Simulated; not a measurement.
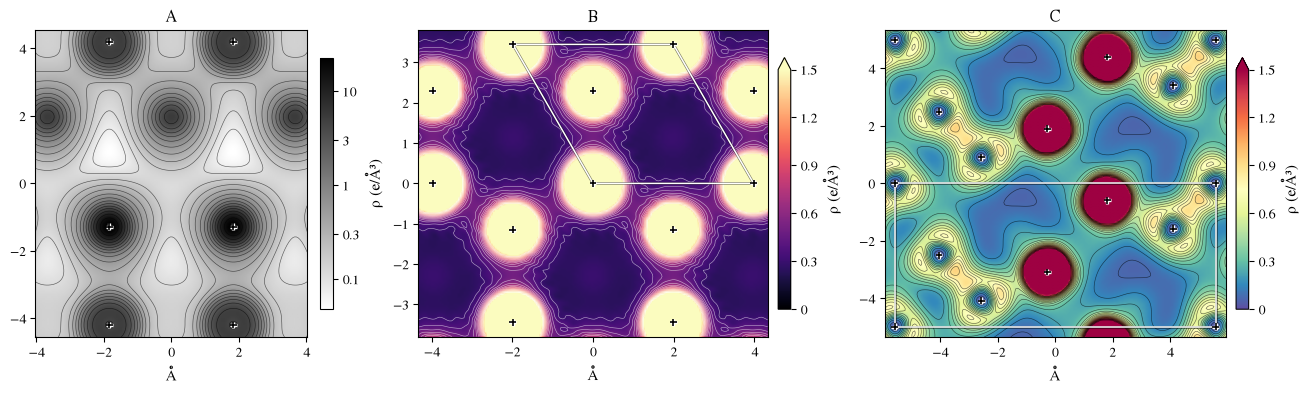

The valence electron density of 3 systems, each on a plane through atoms (crosses mark nuclei in the plane).

Computed with an electronic-structure code, DFT r2SCAN, scalar-relativistic, plane waves, PAW.

System 1: P2W, the (100) plane of the conventional cell. Space group Cmc2₁.

System 2: NbSb2, the (101̄) plane of the calculation cell. Space group C2/m; a cell that goes back to a database of computed crystals (as listed there, or changed since), not necessarily the ambient phase.

System 3: Ni2Ge, the (001) plane of the conventional cell. Space group P6₃/mmc; a cell that goes back to a database of computed crystals (as listed there, or changed since), not necessarily the ambient phase; computed without spin polarisation.

```
CELL_PARAMETERS angstrom
3.97814 0.00000 0.00000
-1.98907 3.44517 0.00000
0.00000 0.00000 5.03738
ATOMIC_POSITIONS crystal
Ni 0.66667 0.33333 0.25000
Ni 0.33333 0.66667 0.75000
Ni 0.00000 0.00000 0.00000
Ni 0.00000 0.00000 0.50000
Ge 0.66667 0.33333 0.75000
Ge 0.33333 0.66667 0.25000
```

Q: Which map belongs to which system?

A: Panel A is system 2, NbSb2: the plane holds Nb and Sb. Nb–Sb (2.91 Å): ρ at the midpoint is about 0.34 e/Å³. Panel B is system 3, Ni2Ge: the plane holds Ni and Ge. Ni–Ge (2.30 Å): ρ at the midpoint is about 0.51 e/Å³. Panel C is system 1, P2W: the plane holds P and W. P–P (2.16 Å): the density is about 0.87 e/Å³ at the midpoint.

Cost: 3 timed runs behind this (r2SCAN cell relaxation; inputs of 6 to 12 atoms) took 3.4 to 9.8 min of wall time each, on 1 to 2 threads of various AMD EPYC, Arm Neoverse and Intel Xeon processors. Launch command of the longest: `dft run input.yaml --threads 1 --pin off --max-ram 2560MiB --backend cpu --events-out ev --progress --plain --runs-dir out`. The hosts were shared, so the times are rough. The program was a development build.
